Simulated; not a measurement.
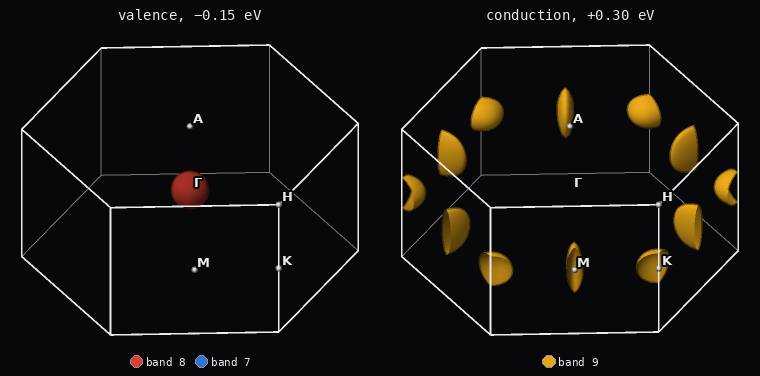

BP (space group P6_3mc, No. 186): constant-energy surfaces at both band edges (energies from each edge).

All numbers here come from DFT PBE, scalar-relativistic, plane waves, PAW; levels and slopes on a dense k mesh at the converged density. No spin polarisation. Mesh 30×30×16, interpolated with the band slopes. Cell and positions as given, without relaxation. The cell comes from a database of computed structures, not from a measurement.

Masses come from a second pass at points close to the extrema; at the energies drawn a band may no longer be parabolic.

Question: What kind of gap has this crystal, and what size does the calculation give?

Answer: The gap is indirect, 1.03 eV at this level of theory, which underestimates gaps and can reorder valleys that lie close.

Question: Give the valleys and their effective masses.

Answer: Valence band (extrema up to 0.15 eV from the edge): one maximum at Γ, two bands meeting there, with masses of 0.21 and 0.59 mₑ along x, 0.21 and 0.60 mₑ along y and 0.58 mₑ along z. Band 8 forms the valence edge; band 7 meets it there.
Conduction band (extrema up to 0.30 eV from the edge): two equivalent minima at K, principal masses 0.25, 0.43 and 0.43 mₑ; three equivalent minima at M, 0.15 eV above the edge, principal masses 0.13, 1.22 and 1.29 mₑ. Band 9 forms the conduction edge.

Where one band's surface lies inside another's, the outer one hides all or part of it.

Spin-orbit coupling, left out here, can split bands that meet at an edge and change their masses.

Cost: 54 s on 1 thread of Arm Neoverse V1, on a shared host, peak memory 0.5 GiB.
